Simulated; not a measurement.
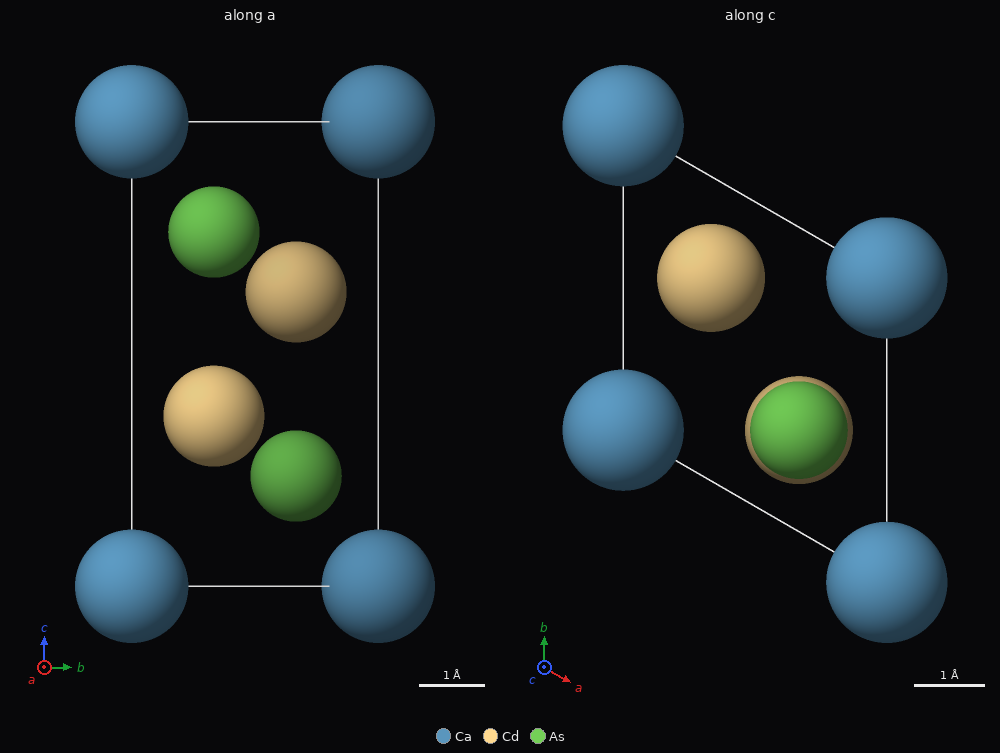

The crystal in a spheres-only representation, seen along the a axis and along the c axis. One simulation cell is framed, with atoms on its boundary repeated.

The input file of the run:
```yaml
crystal:
  lattice:
    - [4.408833955, 0.0, 0.0]
    - [-2.2044169775, 3.8181622061, 0.0]
    - [0.0, 0.0, 7.1920941493]
  atoms:
    - { symbol: Ca, position: [0.0, 0.0, 0.0] }
    - { symbol: Cd, position: [0.3333333333, 0.6666666667, 0.6336383032] }
    - { symbol: Cd, position: [0.6666666667, 0.3333333333, 0.3663616968] }
    - { symbol: As, position: [0.3333333333, 0.6666666667, 0.2373623158] }
    - { symbol: As, position: [0.6666666667, 0.3333333333, 0.7626376842] }
kpoints:
  mp_grid: { grid: [6, 6, 4] }
  band_path:
    path:
      - [0.0, 0.0, 0.0]
      - [0.5, 0.0, 0.0]
      - [0.3333333333, 0.3333333333, 0.0]
      - [0.0, 0.0, 0.5]
      - [0.5, 0.0, 0.5]
      - [0.3333333333, 0.3333333333, 0.5]
    npoints: 1
hamiltonian:
  xc: pbe
scf:
  occupations: { method: fermi_dirac, width: 0.02 }
  n_extra_bands: 10
magnetization:
  noncollinear: true
  spin_orbit: true
output:
  forces: true
  stress: true
  eigenvalues: true
```

Theory: DFT, PBE with spin-orbit coupling, plane waves, PAW. Numerical settings: a 420 eV plane-wave basis, a 6×6×4 k-point grid, Fermi-Dirac smearing of 0.02 eV, no moments seeded, so the run stays non-magnetic, spinor wavefunctions.

**How large a gap does the method give, if there is one?**

A semiconductor at this level, with a gap of 0.17 eV, direct.

**What pressure does the calculation give for this cell?**

The computed pressure is 1.3 GPa (compressed: it would expand).

It goes back to a structure as deposited in the Crystallography Open Database. Earlier steps of the study may have refined or changed the cell and positions. It went into a calculation with the program.
